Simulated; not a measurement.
System: H₅PbCI₃N₂, space group Pmm2 (No. 25).

The given structure:
```
H Pb C I N
1.0
     6.39034    0.00000    0.00000
     0.00000    6.42683    0.00000
     0.00000    0.00000    6.26902
H Pb C I N
5 1 1 3 2
Direct
  0.50000 0.70151 0.27355
  0.50000 0.29849 0.27355
  0.50000 0.50000 0.70518
  0.50000 0.18935 0.53071
  0.50000 0.81065 0.53071
  0.00000 0.00000 0.93821
  0.50000 0.50000 0.53024
  0.00000 0.50000 0.95513
  0.00000 0.00000 0.43829
  0.50000 0.00000 0.92172
  0.50000 0.31884 0.43560
  0.50000 0.68116 0.43560
```

Method: harmonic phonon frequencies at the zone centre with atoms at rest in the given cell, without the long-range term of polar modes, the three translations left out, imaginary frequencies are negative; plane waves with PAW datasets, Γ-centred k mesh. Level: PBEsol, no spin polarisation.

| setting | value |
| --- | --- |
| wave cutoff | 420 eV |
| k mesh | 4×4×4 |
| occupations | fixed |
| pressure | 0 GPa |
| phonon method | linear response |

Describe the result: the zone-centre optical phonon frequencies (the three acoustic modes are left out).

Three modes are imaginary, the softest at 90.2i cm⁻¹, so the structure is dynamically unstable. The highest mode lies at 3460.8 cm⁻¹ (without the field of polar modes).

| frequency (cm⁻¹) |
| --- |
| −90.2 |
| −35.0 |
| −28.3 |
| 19.6 |
| 21.5 |
| 23.3 |
| 27.9 |
| 35.4 |
| 44.5 |
| 55.7 |
| 67.1 |
| 67.2 |
| 74.5 |
| 82.6 |
| 90.6 |
| 464.9 |
| 504.2 |
| 509.9 |
| 563.3 |
| 679.1 |
| 987.8 |
| 990.7 |
| 1128.5 |
| 1317.4 |
| 1350.9 |
| 1509.4 |
| 1593.1 |
| 1731.4 |
| 3086.7 |
| 3330.4 |
| 3370.2 |
| 3457.7 |
| 3460.8 |

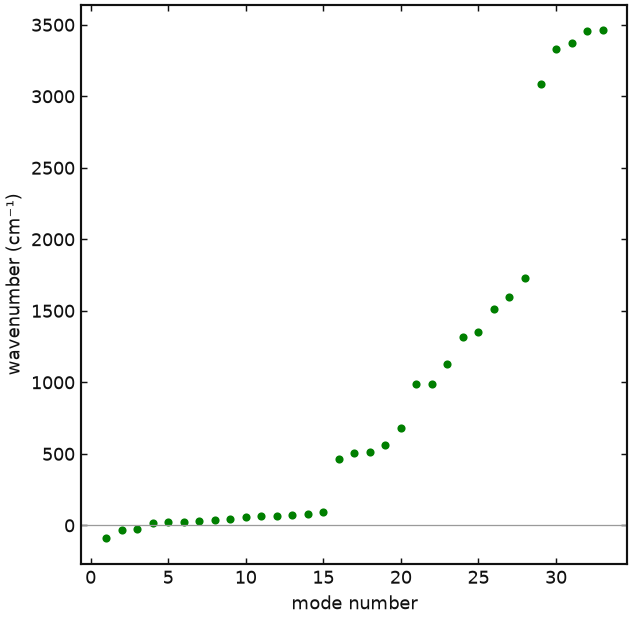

Imaginary frequencies are drawn as negative.

Keep in mind: response not fully shown to be converged on the k mesh.

Time and hardware: the PBEsol phonon run behind this needed 6.6 min of wall time on 4 threads of Intel Xeon Platinum 8488C (Sapphire Rapids), with a peak memory of 2.9 GiB. Command: `dft run input.yaml --threads 4 --pin off --max-ram 12288MiB --backend cpu --events-out ev --progress --plain --runs-dir out`. The host was shared with other jobs. The program was a development build.
